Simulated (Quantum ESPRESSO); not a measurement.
# Density-of-states run, with input and output: BN (part 2 of 2)

Continued. System: BN (F-43m, 2 atoms in the cell). Method: Kohn-Sham DFT of a periodic cell, PBEsol, GBRV 1.5 PBEsol, no spin polarisation (Quantum ESPRESSO 7.5); cutoff 612.26 eV, 13×13×13 k-mesh, Gaussian smearing of 0.136 eV. The structure derives from a Materials Project entry.

Geometry of the input (Å; fractional positions):
```
-1.8130  0.0000  1.8130
0.0000  1.8130  1.8130
-1.8130  1.8130  0.0000
N  0.2500  0.2500  0.2500
B  0.0000  0.0000  0.0000
```

**Log, continued**
```
          k =-0.2308 0.5385-0.2308 (   411 PWs)   bands (ev):

    -6.1755   3.4305   8.1915   8.2792  19.4119  22.9873  23.5118  24.3368
    30.9288

          k =-0.3077 0.6154-0.3077 (   412 PWs)   bands (ev):

    -5.1809   1.7142   7.7239   8.1593  19.7194  22.9544  23.3768  25.4669
    31.5365

          k = 0.6154-0.3077 0.6154 (   408 PWs)   bands (ev):

    -4.5765   0.8127   7.2889   8.3380  20.0587  22.8536  23.0776  26.3414
    31.8039

          k = 0.5385-0.2308 0.5385 (   406 PWs)   bands (ev):

    -4.9068   1.2940   7.0395   8.7044  20.5165  22.6799  22.7083  26.3127
    32.2832

          k = 0.4615-0.1538 0.4615 (   406 PWs)   bands (ev):

    -5.8401   2.8047   7.0208   9.2112  21.0572  22.2523  22.3998  25.5165
    32.8647

          k = 0.3846-0.0769 0.3846 (   402 PWs)   bands (ev):

    -6.8332   4.7045   7.2880   9.7776  21.4657  21.6496  21.9760  24.5832
    32.1972

          k = 0.3077 0.0000 0.3077 (   401 PWs)   bands (ev):

    -7.6666   6.4590   8.0249  10.2764  20.9726  21.1396  21.6676  23.9249
    32.1883

          k = 0.0000 0.4615 0.0000 (   415 PWs)   bands (ev):

    -7.4803   7.4772   8.2510   8.2510  17.8794  22.5758  23.8044  23.8044
    28.9195

          k =-0.0769 0.5385-0.0769 (   413 PWs)   bands (ev):

    -6.8180   6.0148   7.7702   7.8495  17.7362  22.3221  24.5047  24.6387
    29.3751

          k =-0.1538 0.6154-0.1538 (   416 PWs)   bands (ev):

    -5.9509   4.2693   7.2232   7.4920  18.0487  22.6521  24.7633  25.0435
    30.2941

          k =-0.2308 0.6923-0.2308 (   413 PWs)   bands (ev):

    -4.9956   2.6485   6.4876   7.4445  18.4516  23.6482  24.9334  25.0143
    30.7808

          k = 0.6923-0.2308 0.6923 (   411 PWs)   bands (ev):

    -4.2603   1.5636   5.8471   7.6293  18.8874  24.3406  24.6797  25.7266
    30.4711

          k = 0.6154-0.1538 0.6154 (   408 PWs)   bands (ev):

    -4.2729   1.5830   5.4269   8.0253  19.4478  24.1484  24.2824  26.5223
    30.3520

          k = 0.5385-0.0769 0.5385 (   412 PWs)   bands (ev):

    -5.0188   2.6375   5.3439   8.5834  20.1591  23.4372  23.9256  25.8744
    31.5087

          k = 0.4615 0.0000 0.4615 (   409 PWs)   bands (ev):

    -5.9716   3.8977   5.8813   9.2156  20.9312  22.5494  23.1138  25.0039
    32.3721

          k = 0.0000 0.6154 0.0000 (   423 PWs)   bands (ev):

    -6.2623   5.5822   7.2340   7.2340  16.8602  21.4525  25.7753  25.7753
    29.5575

          k =-0.0769 0.6923-0.0769 (   416 PWs)   bands (ev):

    -5.5059   4.4388   6.6254   6.9021  16.7333  21.2430  26.4042  26.4795
    30.2756

          k =-0.1538 0.7692-0.1538 (   418 PWs)   bands (ev):

    -4.6482   3.2809   5.6526   6.8088  17.1564  21.8828  26.6035  26.6506
    30.7430

          k = 0.7692-0.1538 0.7692 (   413 PWs)   bands (ev):

    -3.9218   2.4378   4.6541   6.9615  17.7441  23.3129  26.3490  26.6467
    30.2605

          k = 0.6923-0.0769 0.6923 (   407 PWs)   bands (ev):

    -3.7261   2.2693   3.9685   7.3442  18.4182  24.8720  25.6707  26.7490
    29.1837

          k = 0.6154 0.0000 0.6154 (   403 PWs)   bands (ev):

    -4.2071   2.5583   4.0877   7.9129  19.2278  24.6674  25.1269  26.4402
    29.6247

          k = 0.0000 0.7692 0.0000 (   424 PWs)   bands (ev):

    -4.8854   3.7021   6.5085   6.5085  15.9042  20.5169  27.5084  27.5084
    30.6556

          k =-0.0769 0.8462-0.0769 (   416 PWs)   bands (ev):

    -4.1923   2.9053   5.8764   6.3544  15.9600  20.5824  27.9336  27.9501
    31.0333

          k = 0.8462-0.0769 0.8462 (   418 PWs)   bands (ev):

    -3.6298   2.5252   4.7082   6.4532  16.6376  21.5124  27.7201  27.9729
    30.6931

          k = 0.7692 0.0000 0.7692 (   409 PWs)   bands (ev):

    -3.4546   2.7768   3.5017   6.7953  17.4907  23.1948  26.9308  27.6538
    29.6508

          k = 0.0000 0.9231 0.0000 (   412 PWs)   bands (ev):

    -3.7562   2.2990   6.1338   6.1338  15.3335  20.0762  28.5960  28.5960
    31.3690

          k = 0.9231 0.0000 0.9231 (   420 PWs)   bands (ev):

    -3.5358   2.1556   5.6321   6.1678  15.6745  20.3752  28.5175  28.5993
    31.2679

          k =-0.1538 0.3077 0.0000 (   402 PWs)   bands (ev):

    -8.2152   7.9346   9.0079  10.2114  19.4081  21.4844  21.7704  23.1956
    30.9572

          k =-0.2308 0.3846-0.0769 (   408 PWs)   bands (ev):

    -7.5311   6.0993   8.2936   9.8416  19.8393  21.8802  22.4267  23.8621
    30.7381

          k =-0.3077 0.4615-0.1538 (   409 PWs)   bands (ev):

    -6.6252   4.0241   7.9007   9.3295  20.3311  21.9338  22.8554  24.6298
    31.3124

          k =-0.3846 0.5385-0.2308 (   410 PWs)   bands (ev):

    -5.6054   2.1344   7.7197   8.8358  20.6572  21.7292  23.0906  25.5662
    32.0117

          k = 0.5385-0.3846 0.6923 (   406 PWs)   bands (ev):

    -4.7853   0.8578   7.6871   8.5096  20.8122  21.5401  23.1807  26.2799
    32.2529

          k =-0.1538 0.4615 0.0000 (   411 PWs)   bands (ev):

    -7.3037   6.4673   7.8539   8.9508  18.5874  22.9280  23.2356  23.7380
    29.5087

          k =-0.2308 0.5385-0.0769 (   412 PWs)   bands (ev):

    -6.4857   4.8085   7.1959   8.4945  18.9720  23.1047  23.3940  24.5208
    30.1655

          k =-0.3077 0.6154-0.1538 (   410 PWs)   bands (ev):

    -5.5189   3.0330   6.8476   7.9824  19.4045  22.9315  24.2057  24.9992
    30.7977

          k = 0.6154-0.3077 0.7692 (   410 PWs)   bands (ev):

    -4.6254   1.6240   6.5704   7.7170  19.7517  22.6766  24.8077  25.7759
    30.7780

          k = 0.5385-0.2308 0.6923 (   411 PWs)   bands (ev):

    -4.3203   1.1872   6.2918   7.8462  20.1326  22.3627  24.7681  26.5242
    30.5765

          k = 0.4615-0.1538 0.6154 (   415 PWs)   bands (ev):

    -4.8970   2.0277   6.1453   8.2668  20.6069  21.9846  24.4960  25.9967
    31.0699

          k = 0.3846-0.0769 0.5385 (   414 PWs)   bands (ev):

    -5.8559   3.5687   6.2754   8.8433  20.9093  21.6987  24.0006  24.9493
    31.1775

          k = 0.3077 0.0000 0.4615 (   412 PWs)   bands (ev):

    -6.7860   5.1033   6.9269   9.4296  20.3961  21.9661  23.2756  24.1557
    30.7895

          k =-0.1538 0.6154 0.0000 (   413 PWs)   bands (ev):

    -6.1032   5.0333   6.8574   7.5186  17.6174  22.0088  24.8942  25.7599
    29.9386

          k =-0.2308 0.6923-0.0769 (   414 PWs)   bands (ev):

    -5.2275   3.7437   6.1655   7.0447  18.0350  22.3815  24.8862  26.4727
    30.5020

          k = 0.6923-0.2308 0.8462 (   409 PWs)   bands (ev):

    -4.3587   2.5263   5.4757   6.8744  18.5635  23.4231  24.8114  26.7174
    30.3425

          k = 0.6154-0.1538 0.7692 (   408 PWs)   bands (ev):

    -3.8763   1.9027   4.8765   7.0781  19.1079  23.8533  25.4582  26.7631
    29.4274

          k = 0.5385-0.0769 0.6923 (   410 PWs)   bands (ev):

    -4.1599   2.2565   4.5899   7.5474  19.7497  23.3439  25.5796  26.7520
    29.3731

          k = 0.4615 0.0000 0.6154 (   412 PWs)   bands (ev):

    -4.9629   3.0571   4.9686   8.1818  20.4915  22.4373  24.9467  25.7850
    30.6280

          k =-0.1538 0.7692 0.0000 (   418 PWs)   bands (ev):

    -4.7597   3.5881   6.1429   6.3691  16.7174  21.1473  26.5973  27.5232
    30.7027

          k = 0.7692-0.1538 0.9231 (   414 PWs)   bands (ev):

    -4.0110   2.8907   5.1287   6.2009  17.3276  21.8593  26.4289  27.9109
    30.6206

          k = 0.6923-0.0769 0.8462 (   412 PWs)   bands (ev):

    -3.5374   2.6707   3.9647   6.4155  18.0886  23.3326  26.0144  27.6732
    29.7661

          k = 0.6154 0.0000 0.7692 (   412 PWs)   bands (ev):

    -3.6113   2.7591   3.4719   6.8887  18.8818  24.4562  25.6608  27.2806
    28.7340

          k = 0.8462-0.0769 1.0000 (   413 PWs)   bands (ev):

    -3.6804   2.4259   5.7457   5.8068  16.1861  20.7391  27.8731  28.5067
    31.0700

          k = 0.7692 0.0000 0.9231 (   418 PWs)   bands (ev):

    -3.4341   2.4727   4.6751   5.9652  17.0701  21.6924  27.2914  28.2684
    30.5749

          k =-0.3077 0.6154 0.0000 (   413 PWs)   bands (ev):

    -5.6462   3.9979   5.9734   7.9441  19.5167  22.6870  23.7862  25.7101
    30.4319

          k = 0.6154-0.3077 0.9231 (   410 PWs)   bands (ev):

    -4.7311   2.8489   5.4118   7.3121  20.0599  22.4827  24.5341  26.5338
    30.1922

          k = 0.5385-0.2308 0.8462 (   413 PWs)   bands (ev):

    -4.0355   1.9175   5.2891   6.8836  20.2717  22.4282  25.5650  26.9786
    29.2687

          k = 0.6923-0.2308 1.0000 (   410 PWs)   bands (ev):

    -4.4175   3.2053   5.2906   6.2993  18.7067  22.6650  24.6917  27.5464
    30.2545

          k = 0.6154-0.1538 0.9231 (   411 PWs)   bands (ev):

    -3.7409   2.7128   4.6100   5.8532  19.4566  23.4475  24.6769  27.6134
    29.5834

          k = 0.5385-0.0769 0.8462 (   409 PWs)   bands (ev):

    -3.5474   2.5993   4.1213   6.0060  20.0250  23.3970  25.6679  26.8251
    29.0881

          k = 0.4615 0.0000 0.7692 (   409 PWs)   bands (ev):

    -3.9730   2.7763   4.3177   6.5629  20.3707  22.7394  25.1116  27.4566
    29.0491

          k = 0.6923-0.0769 1.0000 (   411 PWs)   bands (ev):

    -3.4997   2.7621   4.9443   5.1377  18.2414  22.4745  25.9877  27.9714
    30.3086

          k = 0.6154 0.0000 0.9231 (   411 PWs)   bands (ev):

    -3.3263   3.0540   3.8500   5.3528  19.2435  23.7415  25.2404  27.0638
    29.9317

          k = 0.5385-0.0769 1.0000 (   404 PWs)   bands (ev):

    -3.3413   3.1661   4.0298   4.9194  20.2588  23.8423  24.9537  26.3412
    29.8489

     the Fermi energy is    13.0791 ev

!    total energy              =     -26.64788844 Ry
     estimated scf accuracy    <          1.0E-10 Ry
     smearing contrib. (-TS)   =      -0.00000000 Ry
     internal energy E=F+TS    =     -26.64788844 Ry

     The total energy is F=E-TS. E is the sum of the following terms:
     one-electron contribution =       4.48917123 Ry
     hartree contribution      =       3.57624306 Ry
     xc contribution           =      -8.45243993 Ry
     ewald contribution        =     -26.26086280 Ry

     convergence has been achieved in   8 iterations

     Forces acting on atoms (cartesian axes, Ry/au):

     atom    1 type  1   force =     0.00000000    0.00000000    0.00000000
     atom    2 type  2   force =     0.00000000    0.00000000    0.00000000

     Total force =     0.000000     Total SCF correction =     0.000000

     Computing stress (Cartesian axis) and pressure

          total   stress  (Ry/bohr**3)                   (kbar)     P=      -57.72
  -0.00039240   0.00000000   0.00000000          -57.72        0.00        0.00
   0.00000000  -0.00039240  -0.00000000            0.00      -57.72       -0.00
   0.00000000  -0.00000000  -0.00039240            0.00       -0.00      -57.72

=------------------------------------------------------------------------------=
   JOB DONE.
=------------------------------------------------------------------------------=
```

**File nscf.out**
```
This program is part of the open-source Quantum ESPRESSO suite
     for quantum simulation of materials; please cite
         "P. Giannozzi et al., J. Phys.:Condens. Matter 21 395502 (2009);
         "P. Giannozzi et al., J. Phys.:Condens. Matter 29 465901 (2017);
         "P. Giannozzi et al., J. Chem. Phys. 152 154105 (2020);
          URL
     in publications or presentations arising from this work. More details at

     Atomic positions and unit cell read from directory:
     ./tmp/pwscf.save/

     [opt_tetra]  Optimized tetrahedron method is used.

     G-vector sticks info
     --------------------
     sticks:   dense  smooth     PW     G-vecs:    dense   smooth      PW
     Sum         583     295    109                 9377     3287     701

     Using Slab Decomposition

     bravais-lattice index     =            2
     lattice parameter (alat)  =       6.8522  a.u.
     unit-cell volume          =      80.4305 (a.u.)^3
     number of atoms/cell      =            2
     number of atomic types    =            2
     number of electrons       =         8.00
     number of Kohn-Sham states=            9
     kinetic-energy cutoff     =      45.0000  Ry
     charge density cutoff     =     360.0000  Ry
     Exchange-correlation= SLA  PW   PSX  PSC
                           (   1   4  10   8   0   0   0)

     celldm(1)=   6.852151  celldm(2)=   0.000000  celldm(3)=   0.000000
     celldm(4)=   0.000000  celldm(5)=   0.000000  celldm(6)=   0.000000

     crystal axes: (cart. coord. in units of alat)
               a(1) = (  -0.500000   0.000000   0.500000 )
               a(2) = (   0.000000   0.500000   0.500000 )
               a(3) = (  -0.500000   0.500000   0.000000 )

     reciprocal axes: (cart. coord. in units 2 pi/alat)
               b(1) = ( -1.000000 -1.000000  1.000000 )
               b(2) = (  1.000000  1.000000  1.000000 )
               b(3) = ( -1.000000  1.000000 -1.000000 )

     PseudoPot. # 1 for N  read from file:
     n_pbesol_v1.2.uspp.F.UPF
     Pseudo is Ultrasoft + core correction, Zval =  5.0
     Generated by new atomic code, or converted to UPF format
     Using radial grid of  729 points,  4 beta functions with:
                l(1) =   0
                l(2) =   0
                l(3) =   1
                l(4) =   1
     Q(r) pseudized with  8 coefficients,  rinner =    0.900   0.900   0.900

     PseudoPot. # 2 for B  read from file:
     b_pbesol_v1.4.uspp.F.UPF
     Pseudo is Ultrasoft + core correction, Zval =  3.0
     Generated by new atomic code, or converted to UPF format
     Using radial grid of  781 points,  4 beta functions with:
                l(1) =   0
                l(2) =   0
                l(3) =   1
                l(4) =   1
     Q(r) pseudized with  8 coefficients,  rinner =    1.100   1.100   1.100

     atomic species   valence    mass     pseudopotential
     N                 5.00    14.00700     N ( 1.00)
     B                 3.00    10.81000     B ( 1.00)

     24 Sym. Ops. (no inversion) found

   Cartesian axes

     site n.     atom                  positions (alat units)
         1        N      tau(   1) = (  -0.2500000   0.2500000   0.2500000  )
         2        B      tau(   2) = (   0.0000000   0.0000000   0.0000000  )

     number of k points=   256 (tetrahedron method)

     Number of k-points >= 100: set verbosity='high' to print them.

     Dense  grid:     9377 G-vectors     FFT dimensions: (  30,  30,  30)

     Smooth grid:     3287 G-vectors     FFT dimensions: (  24,  24,  24)

     The potential is recalculated from file :
     ./tmp/pwscf.save/charge-density

     Starting wfcs are    8 randomized atomic wfcs +    1 random wfcs

     Band Structure Calculation
     Davidson diagonalization with overlap

     ethr =  1.25E-10,  avg # of iterations = 20.4

     End of band structure calculation

     Number of k-points >= 100: set verbosity='high' to print the bands.

     the Fermi energy is    13.0791 ev
     (compare with:    13.0791 eV, computed in scf)

=------------------------------------------------------------------------------=
   JOB DONE.
=------------------------------------------------------------------------------=
```

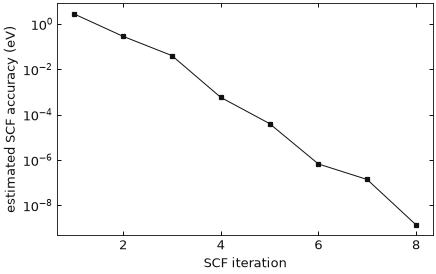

*Convergence of the self-consistent field: estimated SCF accuracy against the iteration.*

The field takes 8 iterations in all.

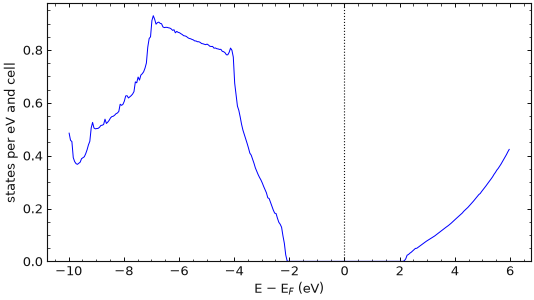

*Density of states from the levels on the mesh of the run, whose fine structure reflects that mesh, with energies from the Fermi level of the run.*

At the top of the window the curve may fall because the computed bands end.

**Key numbers**

- outcome: converged
- space group (tolerance 0.01 Å): F-43m (216)
- electrons treated: 8
- free energy: −362.5630 eV
- Fermi energy: 13.079 eV
- gap on the k-point mesh: 4.35 eV
- pressure: −5.77 GPa
- largest force (length of the vector): under 0.001 eV/Å
- hardware: 1 thread of AMD EPYC (Zen 3), 24 GiB of memory available, shared host
- wall time: 32 s
- peak memory: 0.08 GiB

**Remarks**

The cell is under a tension of 5.8 GPa at this level, so it is not at its equilibrium volume.
